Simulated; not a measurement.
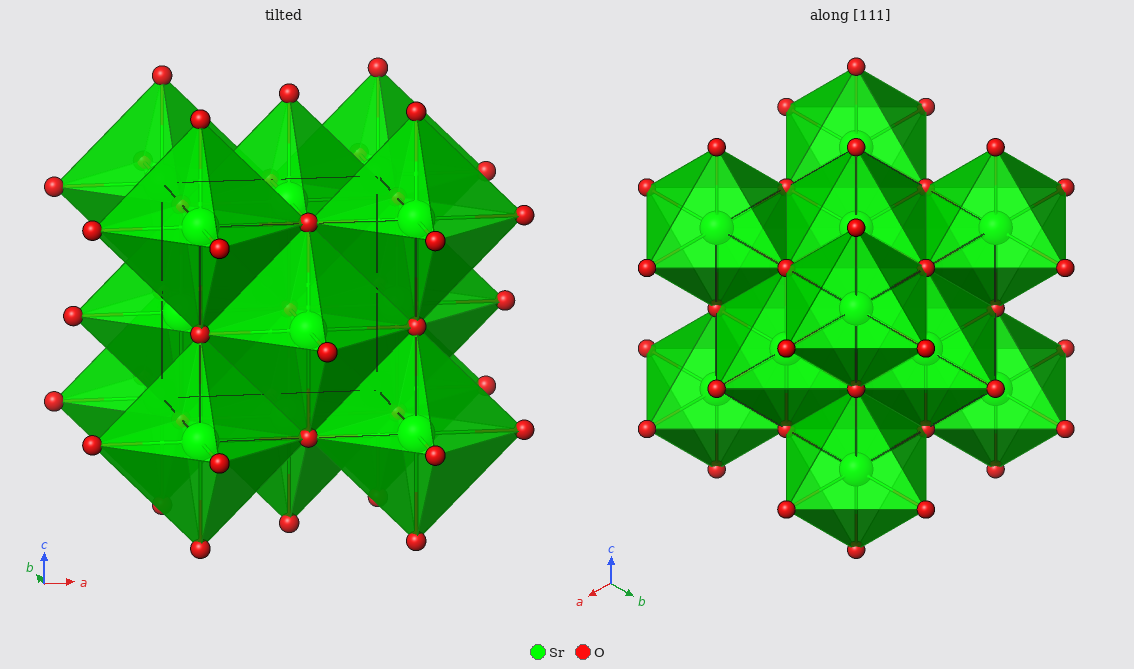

Polyhedral representation of a periodic structure, projected slightly off an axis and along [111]. The frame is the conventional unit cell; atoms at its boundary are shown with their periodic copies. Some atoms of the next cells are drawn as well.

What is this?

Composition: SrO. It takes space group Fm-3m (No. 225) on a face-centred cubic lattice. Type of structure: rock salt (NaCl type). Content of the cell: 4 Sr, 4 O (Z = 4). The polyhedra are SrO6 octahedra; they share corners and edges. Each Sr atom is coordinated by six O in an octahedral arrangement. O is linked to six Sr in an octahedral arrangement. The bonds build a three-dimensional framework.

The structure comes from a structure as deposited in the Crystallography Open Database. The cell was then strained or its atoms displaced on purpose. It went into a calculation with the program.

At this level of theory the cell isn't at rest (stretched, at -13 GPa), so its distances can differ from those at equilibrium, the more so the softer the solid.

Cost: the LDA single point behind this (2 atoms in its input) took 0.93 s on one thread (processor not recorded). The program was a development build.
